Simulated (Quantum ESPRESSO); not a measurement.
# Single-point calculation, with input and output: TiO2

System: TiO2 (6 atoms in the cell).
Method: Kohn-Sham DFT of a periodic cell, PBEsol, GBRV 1.5 PBEsol, no spin polarisation (Quantum ESPRESSO 7.5).

The structure derives from an entry of the Crystallography Open Database. The volume is scaled by 1.02.

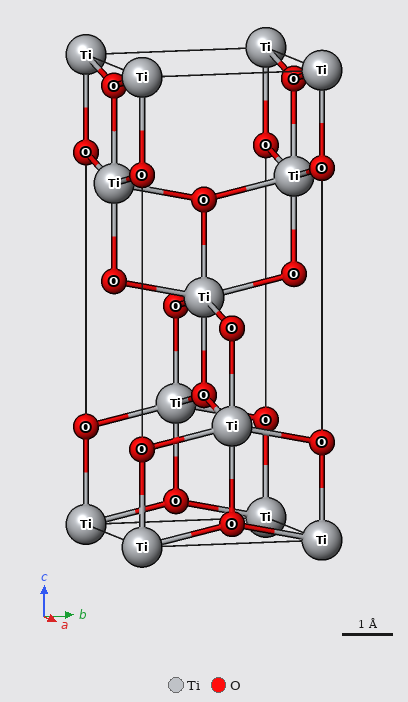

**Figure 1.** The structure as given in the input (ball-and-stick view of the cell 2 times as large as that of the calculation, set on its symmetry axes, seen slightly off an axis).

**Results in brief**

| quantity | value |
| --- | --- |
| outcome | converged |
| space group (tolerance 0.01 Å) | I4₁/amd (141) |
| electrons treated | 48 |
| free energy | −5006.8247 eV |
| Fermi energy | 8.015 eV |
| gap on the k-point mesh | 2.05 eV |
| pressure | −4.91 GPa |
| largest force (length of the vector) | 0.113 eV/Å |
| hardware | 2 threads of AMD EPYC (Zen 3), 32 GiB of memory available, shared host |
| wall time | 1.8 min (CPU time 3.5 min) |
| peak memory | 0.46 GiB |

Notes on the run: negative rho.

**Input file**
```
&CONTROL
  calculation = 'scf'
  prefix = 'pwscf'
  outdir = './tmp'
  pseudo_dir = './pseudo'
  tprnfor = .true.
  tstress = .true.
  disk_io = 'nowf'
/
&SYSTEM
  ibrav = 0
  nat = 6
  ntyp = 2
  ecutwfc = 45
  ecutrho = 360
  nbnd = 33
  occupations = 'smearing'
  smearing = 'fd'
  degauss = 0.00367493
/
&ELECTRONS
  conv_thr = 1.2d-09
  electron_maxstep = 120
  mixing_beta = 0.5
/
ATOMIC_SPECIES
Ti    47.8670 ti_pbesol_v1.4.uspp.F.UPF
O     15.9990 o_pbesol_v1.2.uspp.F.UPF
CELL_PARAMETERS angstrom
  -1.9046308288    1.9046308288    4.7888062162
   1.9046308288   -1.9046308288    4.7888062162
   1.9046308288    1.9046308288   -4.7888062162
ATOMIC_POSITIONS crystal
Ti     0.7500000000    0.2500000000    0.5000000000
Ti     0.0000000000    0.0000000000    0.0000000000
O      0.7919000000    0.7919000000    0.0000000000
O      0.5419000000    0.0419000000    0.5000000000
O      0.9581000000    0.4581000000    0.5000000000
O      0.2081000000    0.2081000000    0.0000000000
K_POINTS automatic
10 10 10 0 0 0
```

Launched with:
```bash
OMP_NUM_THREADS=1 mpirun -n 2 pw.x -nk 2 -in pw.in > pw.out
```

**Output**
```
This program is part of the open-source Quantum ESPRESSO suite
     for quantum simulation of materials; please cite
         "P. Giannozzi et al., J. Phys.:Condens. Matter 21 395502 (2009);
         "P. Giannozzi et al., J. Phys.:Condens. Matter 29 465901 (2017);
         "P. Giannozzi et al., J. Chem. Phys. 152 154105 (2020);
          URL
     in publications or presentations arising from this work. More details at

     Message from routine setup:
     using ibrav=0 with symmetry is DISCOURAGED, use correct ibrav instead

     K-points division:     npool     =       2
     Subspace diagonalization in iterative solution of the eigenvalue problem:
     a serial algorithm will be used

     G-vector sticks info
     --------------------
     sticks:   dense  smooth     PW     G-vecs:    dense   smooth      PW
     Sum        2645    1315    467                54075    19083    4015

     Using Slab Decomposition

     bravais-lattice index     =            0
     lattice parameter (alat)  =      10.3828  a.u.
     unit-cell volume          =     468.9273 (a.u.)^3
     number of atoms/cell      =            6
     number of atomic types    =            2
     number of electrons       =        48.00
     number of Kohn-Sham states=           33
     kinetic-energy cutoff     =      45.0000  Ry
     charge density cutoff     =     360.0000  Ry
     scf convergence threshold =      1.2E-09
     mixing beta               =       0.5000
     number of iterations used =            8  plain     mixing
     Exchange-correlation= SLA  PW   PSX  PSC
                           (   1   4  10   8   0   0   0)

     celldm(1)=  10.382820  celldm(2)=   0.000000  celldm(3)=   0.000000
     celldm(4)=   0.000000  celldm(5)=   0.000000  celldm(6)=   0.000000

     crystal axes: (cart. coord. in units of alat)
               a(1) = (  -0.346653   0.346653   0.871587 )
               a(2) = (   0.346653  -0.346653   0.871587 )
               a(3) = (   0.346653   0.346653  -0.871587 )

     reciprocal axes: (cart. coord. in units 2 pi/alat)
               b(1) = (  0.000000  1.442367  0.573666 )
               b(2) = (  1.442367  0.000000  0.573666 )
               b(3) = (  1.442367  1.442367  0.000000 )

     PseudoPot. # 1 for Ti read from file:
     ti_pbesol_v1.4.uspp.F.UPF
     Pseudo is Ultrasoft + core correction, Zval = 12.0
     Generated by new atomic code, or converted to UPF format
     Using radial grid of  851 points,  6 beta functions with:
                l(1) =   0
                l(2) =   0
                l(3) =   1
                l(4) =   1
                l(5) =   2
                l(6) =   2
     Q(r) pseudized with  6 coefficients,  rinner =    1.000   1.000   1.000
                                                       1.000   1.000

     PseudoPot. # 2 for O  read from file:
     o_pbesol_v1.2.uspp.F.UPF
     Pseudo is Ultrasoft + core correction, Zval =  6.0
     Generated by new atomic code, or converted to UPF format
     Using radial grid of  737 points,  5 beta functions with:
                l(1) =   0
                l(2) =   0
                l(3) =   1
                l(4) =   1
                l(5) =   2
     Q(r) pseudized with  8 coefficients,  rinner =    0.900   0.900   0.900
                                                       0.900   0.900

     atomic species   valence    mass     pseudopotential
     Ti               12.00    47.86700     Ti( 1.00)
     O                 6.00    15.99900     O ( 1.00)

     16 Sym. Ops., with inversion, found ( 8 have fractional translation)

   Cartesian axes

     site n.     atom                  positions (alat units)
         1        Ti     tau(   1) = (  -0.0000000   0.3466525   0.4357936  )
         2        Ti     tau(   2) = (   0.0000000   0.0000000   0.0000000  )
         3        O      tau(   3) = (   0.0000000   0.0000000   1.3804197  )
         4        O      tau(   4) = (   0.0000000   0.3466525   0.0730390  )
         5        O      tau(   5) = (   0.0000000   0.3466525   0.7985481  )
         6        O      tau(   6) = (  -0.0000000  -0.0000000   0.3627546  )

     number of k points=   102  Fermi-Dirac smearing, width (Ry)=  0.0037

     Number of k-points >= 100: set verbosity='high' to print them.

     Dense  grid:    54075 G-vectors     FFT dimensions: (  64,  64,  64)

     Smooth grid:    19083 G-vectors     FFT dimensions: (  48,  48,  48)

     Check: negative core charge=   -0.000011

     Initial potential from superposition of free atoms

     starting charge      45.9999, renormalised to      48.0000

     negative rho (up, down):  2.052E-03 0.000E+00
     Starting wfcs are   36 randomized atomic wfcs

     Self-consistent Calculation

     iteration #  1     ecut=    45.00 Ry     beta= 0.50
     Davidson diagonalization with overlap
     ethr =  1.00E-02,  avg # of iterations =  2.0

     negative rho (up, down):  2.639E-03 0.000E+00

     total energy              =    -367.51594334 Ry
     estimated scf accuracy    <       1.12869208 Ry

     iteration #  2     ecut=    45.00 Ry     beta= 0.50
     Davidson diagonalization with overlap
     ethr =  2.35E-03,  avg # of iterations =  3.8

     negative rho (up, down):  1.932E-03 0.000E+00

     total energy              =    -367.29456188 Ry
     estimated scf accuracy    <       3.82117300 Ry

     iteration #  3     ecut=    45.00 Ry     beta= 0.50
     Davidson diagonalization with overlap
     ethr =  2.35E-03,  avg # of iterations =  3.3

     negative rho (up, down):  1.971E-03 0.000E+00

     total energy              =    -367.97771459 Ry
     estimated scf accuracy    <       0.12092842 Ry

     iteration #  4     ecut=    45.00 Ry     beta= 0.50
     Davidson diagonalization with overlap
     ethr =  2.52E-04,  avg # of iterations =  1.9

     negative rho (up, down):  1.965E-03 0.000E+00

     total energy              =    -367.99363341 Ry
     estimated scf accuracy    <       0.00354379 Ry

     iteration #  5     ecut=    45.00 Ry     beta= 0.50
     Davidson diagonalization with overlap
     ethr =  7.38E-06,  avg # of iterations =  4.5

     negative rho (up, down):  1.957E-03 0.000E+00

     total energy              =    -367.99478012 Ry
     estimated scf accuracy    <       0.00031360 Ry

     iteration #  6     ecut=    45.00 Ry     beta= 0.50
     Davidson diagonalization with overlap
     ethr =  6.53E-07,  avg # of iterations =  2.2

     negative rho (up, down):  1.960E-03 0.000E+00

     total energy              =    -367.99482605 Ry
     estimated scf accuracy    <       0.00000811 Ry

     iteration #  7     ecut=    45.00 Ry     beta= 0.50
     Davidson diagonalization with overlap
     ethr =  1.69E-08,  avg # of iterations =  3.7

     negative rho (up, down):  1.962E-03 0.000E+00

     total energy              =    -367.99482866 Ry
     estimated scf accuracy    <       0.00000017 Ry

     iteration #  8     ecut=    45.00 Ry     beta= 0.50
     Davidson diagonalization with overlap
     ethr =  3.49E-10,  avg # of iterations =  2.4

     negative rho (up, down):  1.962E-03 0.000E+00

     total energy              =    -367.99482870 Ry
     estimated scf accuracy    <       0.00000005 Ry

     iteration #  9     ecut=    45.00 Ry     beta= 0.50
     Davidson diagonalization with overlap
     ethr =  1.04E-10,  avg # of iterations =  2.5

     negative rho (up, down):  1.962E-03 0.000E+00

     total energy              =    -367.99482871 Ry
     estimated scf accuracy    <          7.1E-09 Ry

     iteration # 10     ecut=    45.00 Ry     beta= 0.50
     Davidson diagonalization with overlap
     ethr =  1.48E-11,  avg # of iterations =  2.3

     negative rho (up, down):  1.962E-03 0.000E+00

     End of self-consistent calculation

     Number of k-points >= 100: set verbosity='high' to print the bands.

     the Fermi energy is     8.0146 ev

!    total energy              =    -367.99482871 Ry
     estimated scf accuracy    <          1.0E-09 Ry
     smearing contrib. (-TS)   =      -0.00000000 Ry
     internal energy E=F+TS    =    -367.99482871 Ry

     The total energy is F=E-TS. E is the sum of the following terms:
     one-electron contribution =    -162.74516186 Ry
     hartree contribution      =     101.75599284 Ry
     xc contribution           =     -64.43526364 Ry
     ewald contribution        =    -242.57039606 Ry

     convergence has been achieved in  10 iterations

     negative rho (up, down):  1.962E-03 0.000E+00

     Forces acting on atoms (cartesian axes, Ry/au):

     atom    1 type  1   force =    -0.00000000   -0.00000000   -0.00000000
     atom    2 type  1   force =     0.00000000    0.00000000    0.00000000
     atom    3 type  2   force =     0.00000000   -0.00000000    0.00439058
     atom    4 type  2   force =     0.00000000    0.00000000    0.00439058
     atom    5 type  2   force =    -0.00000000   -0.00000000   -0.00439058
     atom    6 type  2   force =    -0.00000000    0.00000000   -0.00439058

     Total force =     0.008781     Total SCF correction =     0.000012

     Computing stress (Cartesian axis) and pressure

     negative rho (up, down):  1.962E-03 0.000E+00
          total   stress  (Ry/bohr**3)                   (kbar)     P=      -49.11
  -0.00034740   0.00000000   0.00000000          -51.10        0.00        0.00
   0.00000000  -0.00034740   0.00000000            0.00      -51.10        0.00
   0.00000000   0.00000000  -0.00030681            0.00        0.00      -45.13

=------------------------------------------------------------------------------=
   JOB DONE.
=------------------------------------------------------------------------------=
```

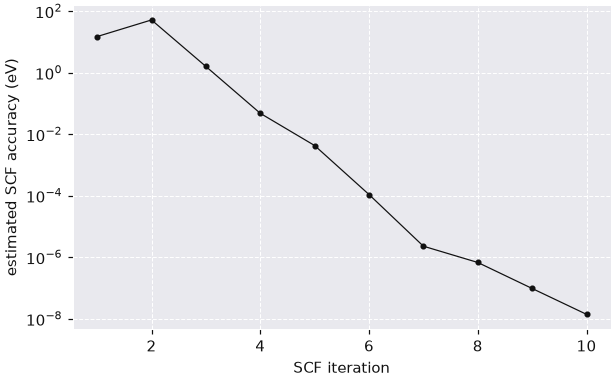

**Figure 2.** Convergence of the self-consistent field: estimated SCF accuracy against the iteration. The field takes 10 iterations in all.

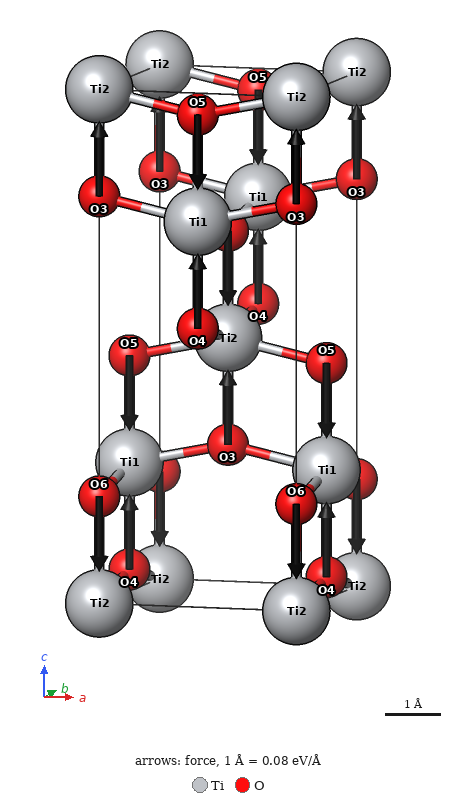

**Figure 3.** Forces on the atoms as black arrows (ball-and-stick view of the cell 2 times as large as that of the calculation, set on its symmetry axes, seen slightly off an axis; atoms are numbered from 1 in the order of the input). The largest act on all 4 O atoms (0.11 eV/Å). The geometry is not a stationary point of this energy.
